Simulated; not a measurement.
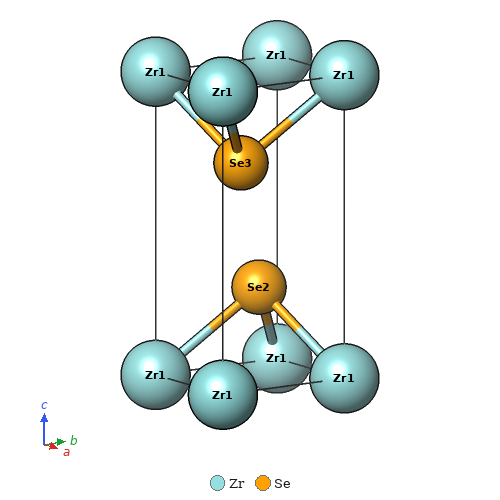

The system is ZrSe₂ (P-3m1, No. 164; 3 atoms in the cell); the picture shows the reference structure. The energy is mapped over volume and the cell's shape. Coordinates scanned: (1) volume per atom; (2) c/a of the conventional cell. Nothing is relaxed (fractional coordinates fixed). Grid: 5 × 5 points. Points are written as (first, second). All energies are given in meV/atom relative to the lowest grid point. Computed with DFT PBEsol+D3(BJ), scalar-relativistic, plane waves, PAW. Settings: cutoff 420 eV, k-mesh 15×15×8 in the order of the run's cell vectors, gaussian smearing 0.15 eV, no spin polarisation.

Its coordinates:

```xyz
3
Lattice="3.6623 0.0000 0.0000 -1.8311 3.1716 0.0000 0.0000 0.0000 5.8381" Properties=species:S:1:pos:R:3 pbc="T T T"
Zr    0.0000    0.0000    0.0000
Se    0.0000    2.1144    1.6064
Se    1.8311    1.0572    4.2317
```

Range: volume per atom from 19.89 to 25.32 Å³; c/a of the conventional cell from 1.471 to 1.727.

**What will the energy surface look like?**

The lowest grid point is at (22.60 Å³, 1.594). No other kind of well shows on this grid. The highest grid point, (19.89 Å³, 1.471), lies 153 meV/atom above the lowest. Round the minimum the two coordinates are weakly coupled (coupling 0.07 in units of the two stiffnesses).

```csv
"c/a of the conventional cell ↓, volume per atom →",19.89,21.25,22.60,23.96,25.32
1.727,135,48,25,51,111
1.659,121,31,6,30,89
1.594,120,27,0,22,80
1.532,131,35,7,27,84
1.471,153,56,26,45,101
```

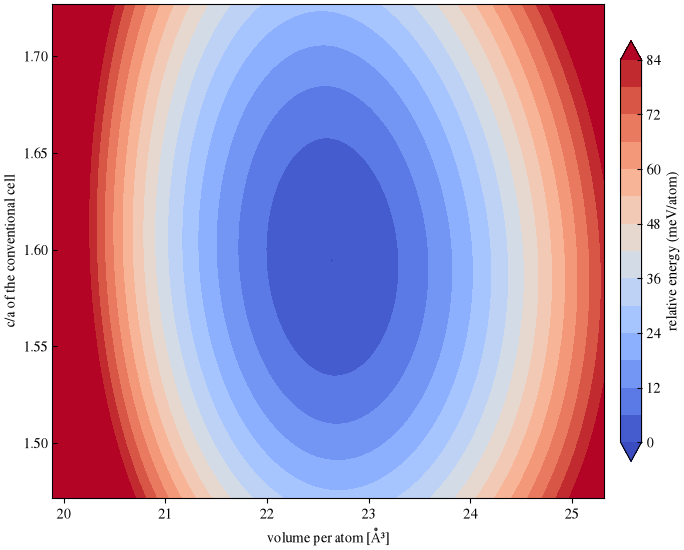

Drawn: filled contours, one colour for all values above the top of the scale. Between grid points the surface is interpolated.

Time for the 25 points that were run: 9.9 min on 1 thread of Arm Neoverse V1, with other jobs on the host.

PAW datasets: the set soft_1.
